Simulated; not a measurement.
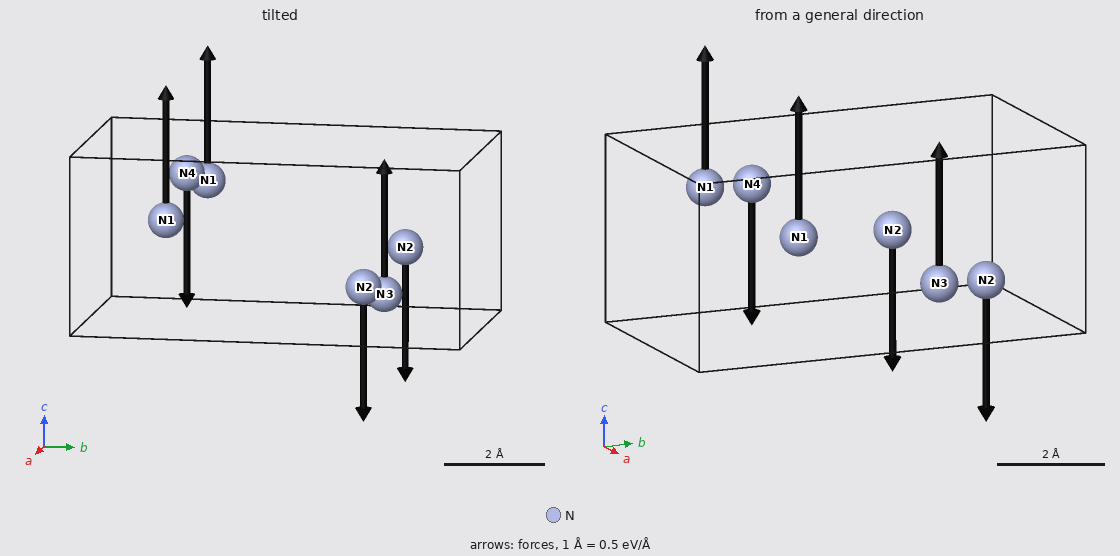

Drawn in the spheres-only manner and seen slightly off an axis and from a general direction. The simulation cell is outlined; an atom on or near a face, edge or corner is repeated at each equivalent position. The arrows are the computed forces on the atoms.

System: N. Setup: DFT PBE, scalar-relativistic, plane waves, PAW; plane-wave cutoff 420 eV, the zone sampled with 10×6×12 points, Gaussian smearing of 0.1 eV, no spin polarisation.

> Would an optimiser stop at this geometry?

No. The atoms still feel forces of up to about 1.2 eV/Å, far above a usual threshold of 0.01 to 0.03 eV/Å.

> Which atom has the biggest force on it?

All N atoms, about 1.2 eV/Å.

The cell started as a structure as deposited in the Crystallography Open Database. The cell was then strained or its atoms displaced on purpose. It was the input of a calculation with the program.

Run time: the PBE single point behind this (4 atoms in its input) needed 8.5 s of wall time on one thread (processor not recorded). Launch command: `dft run input.yaml --threads 1 --pin off --max-ram 1331MiB --backend cpu --events-out ev --progress --plain --runs-dir out`. The program was a development build.
